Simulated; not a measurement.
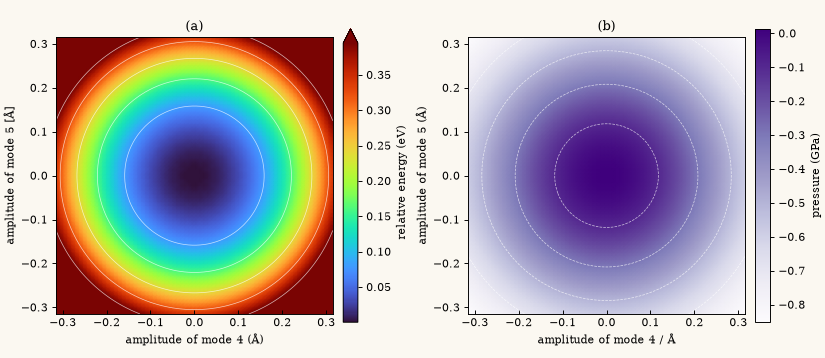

Ge (P6_3/mmc, No. 194; 8 atoms in the cell). The energy is mapped over two normal modes frozen in (zone-centre modes of the 8-atom cell of this scan, which folds in the wave vector (0, 1/2, 0) of the primitive cell). First axis: amplitude of mode 4 (53 cm⁻¹), largest displacement. Second axis: amplitude of mode 5 (53 cm⁻¹), largest displacement. Nothing is relaxed (the cell and all other modes fixed). The scan uses a 9 × 9 grid; 25 points were computed and 56 follow by symmetry. Points are written as (first, second). Energies: eV per cell, counted from the lowest grid point. 44 points of the grid have a gap on the k-mesh. Level of theory: DFT PBE, scalar-relativistic, plane waves, PAW. Settings: cutoff 420 eV, k-mesh 10×6×6 in the order of the run's cell vectors, gaussian smearing 0.15 eV, no spin polarisation.

Panel (a) is the energy; panel (b) is the computed pressure, in GPa.

In the figure: a smooth colour map with a few white contour lines, one colour for all values above the top of the scale. Between grid points the surface is interpolated.

Q: How does the pressure vary over the map, and what is it at the lowest grid point?

A: It runs from −0.85 GPa at (−0.315 Å, −0.315 Å) to 0.01 GPa at (0.000 Å, 0.000 Å). At the lowest grid point, (0.000 Å, 0.000 Å), it is 0.01 GPa.

PAW datasets: the set soft_1.

Time and hardware: a run of the calculation behind this (8 atoms in its input) took 20 min (wall time) on 4 threads of Intel Xeon Platinum 8259CL (Skylake/Cascade Lake). The command was `dft run input.yaml --threads 4 --pin off --max-ram 8192MiB --backend cpu --events-out ev --progress --plain --runs-dir out`. The host was shared, so the time is rough. The program was a development build.
